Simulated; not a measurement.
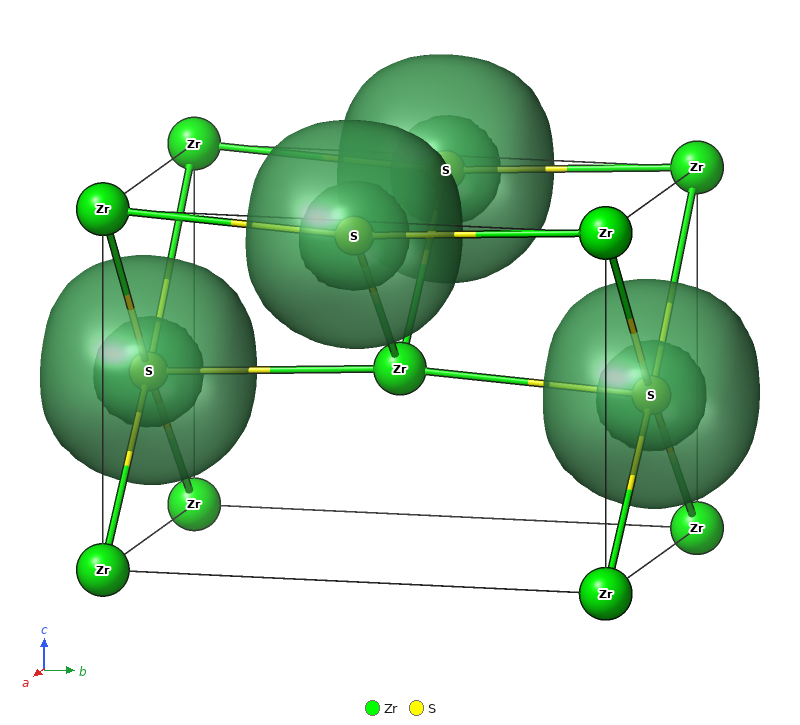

ZrS. Isosurface of the ELF at 0.7 (green), seen slightly off an axis. Core shells and regions of very low density are left out. Sticks mark near contacts.

Space group Imm2; changed on purpose from its base cell (all S atoms moved -0.150 Å, as atom 2 towards its neighbour atom 2 (S) at 3.712 A); not relaxed (largest force 0.8 eV/Å).

Computed with DFT r2SCAN, scalar-relativistic, plane waves, PAW.

Core electrons are frozen (PAW), and the valence fields are smoothed inside the atomic spheres.

Q: Where are the electrons localised?

A: The ELF exceeds this value in two regions wrapped around S (the valence shell of each), counted in one cell of 4 atoms. Regions shared between cells count once. Along the contacts the grid gives the following. Zr–S (2.52 Å): the ELF peaks at about 0.85 in the valence shell of S, 0.8 Å from its nucleus, and is about 0.30 at the midpoint; no localised pair shows between them. Zr–S (2.63 Å): the ELF peaks at about 0.85 in the valence shell of S, 0.8 Å from its nucleus, and is about 0.25 at the midpoint: no localised pair shows between them.

Q: Does the calculation make it a metal, or give it a gap?

A: It has no gap at the Fermi level in this calculation.

Time and hardware: the r2SCAN single point behind this (2 atoms in its input) took 2.7 min of wall time on one thread of Intel Xeon at 2.5 GHz (Skylake/Cascade Lake), with a peak memory of 0.92 GiB. Command: `dft run input.yaml --threads 1 --pin off --max-ram 2560MiB --backend cpu --events-out ev --progress --plain --runs-dir out`. The host was shared, so the time is rough. The program was a development build.
